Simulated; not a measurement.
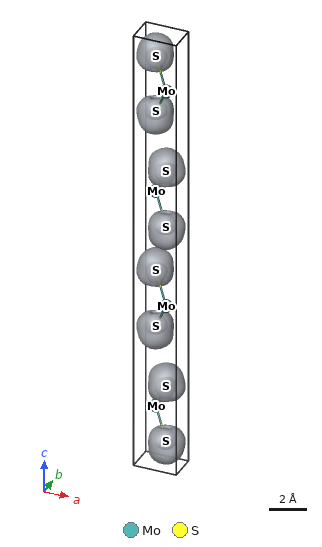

*MoS$_{2}$. Isosurface of the electron localisation function at 0.75 (grey), seen slightly off an axis. Only the valence region is drawn (cores and ρ < 0.01 e/Å³ removed). Sticks mark near contacts.*

Space group P6₃/mmc; a cell that goes back to a database of computed crystals (as listed there, or changed since), not necessarily the ambient phase; computed without spin polarisation.

Level of theory: DFT PBE+D3(BJ), scalar-relativistic, plane waves, PAW.

In a PAW calculation such maps are meaningful between the atoms, not at the nuclei.

What do the ELF domains correspond to?

At this value the surface marks out eight regions wrapped around S (the valence shell of each), counted in one cell of 12 atoms. Any copies at cell faces, edges or corners count once. Profiles from the grid: Mo–S (2.40 Å): the ELF peaks at about 0.85 in the valence shell of S, 0.8 Å from its nucleus, and is about 0.45 at the midpoint.

Timing: a run of the PBE+D3(BJ) cell relaxation behind this (12 atoms in its input) took 8.2 min of wall time on 2 threads of Intel Xeon Platinum 8488C (Sapphire Rapids), with a peak memory of 0.8 GiB. The host was shared, and the program was a development build.
